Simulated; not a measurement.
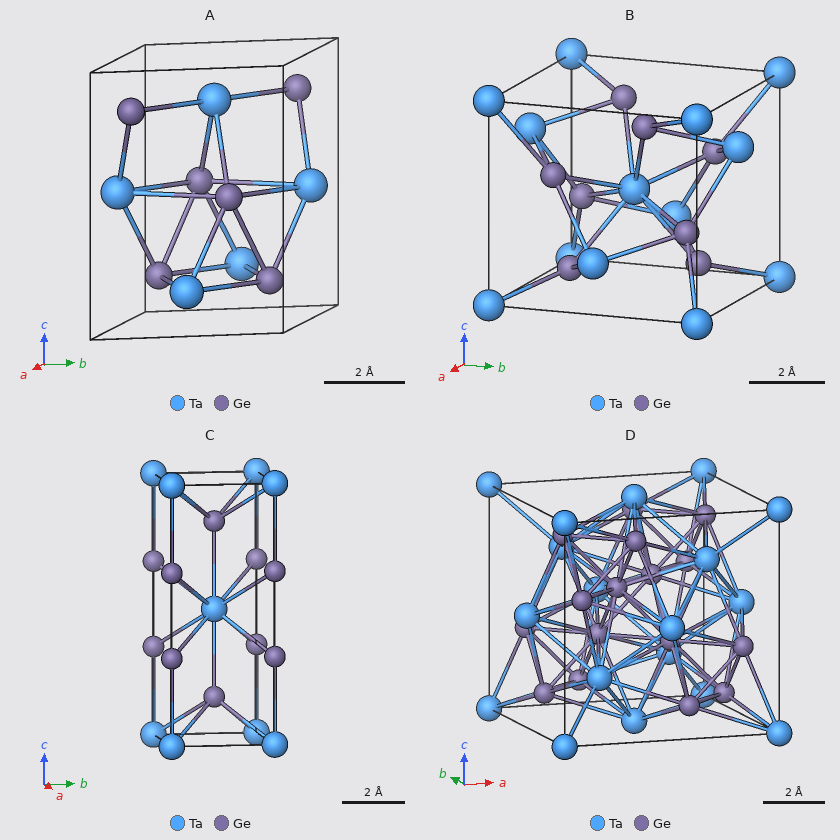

Four structures of TaGe$_{2}$, each relaxed to rest (conventional cells in solid outline, small ones repeated, each panel with its own scale). Method: DFT PBE, scalar-relativistic, plane waves, PAW, without spin polarisation.

Question: Name the structure in each panel.

Answer: A: 9 atoms a cell on a primitive hexagonal lattice, P6_222; B: 12 atoms a cell on a body-centred tetragonal lattice, I-42d; C: 6 atoms a cell on a body-centred tetragonal lattice, I4/mmm; D: cubic Laves phase (C15, MgCu₂ type), Fd-3m.

Question: Rank them by energy, lowest first.

Answer: A, then C (+41 meV/atom), B (+80 meV/atom) and D (+838 meV/atom), energies at zero smearing.

Question: Collect the results in a table.

Answer:
| panel | structure | E − E(lowest) (meV/atom) | volume (Å³/atom) | gap (eV) |
| --- | --- | --- | --- | --- |
| A | P6_222 | 0 | 16.4 | metal |
| C | I4/mmm | 41 | 16.5 | metal |
| B | I-42d | 80 | 17.2 | metal |
| D | Fd-3m | 838 | 17.5 | metal |

Some of these may be structure types tried for this composition rather than known phases, and the most stable form need not be among them. Gaps are taken on the k-mesh, the band path or extra points of each run.

Timing: 4 timed runs behind this (PBE cell relaxation; inputs of 3 to 9 atoms) took 68 s to 6.5 min of wall time each, on one thread of Arm Neoverse V1 or Intel Xeon Platinum 8259CL (Skylake/Cascade Lake). The hosts were shared, so the times are rough. The program was a development build.
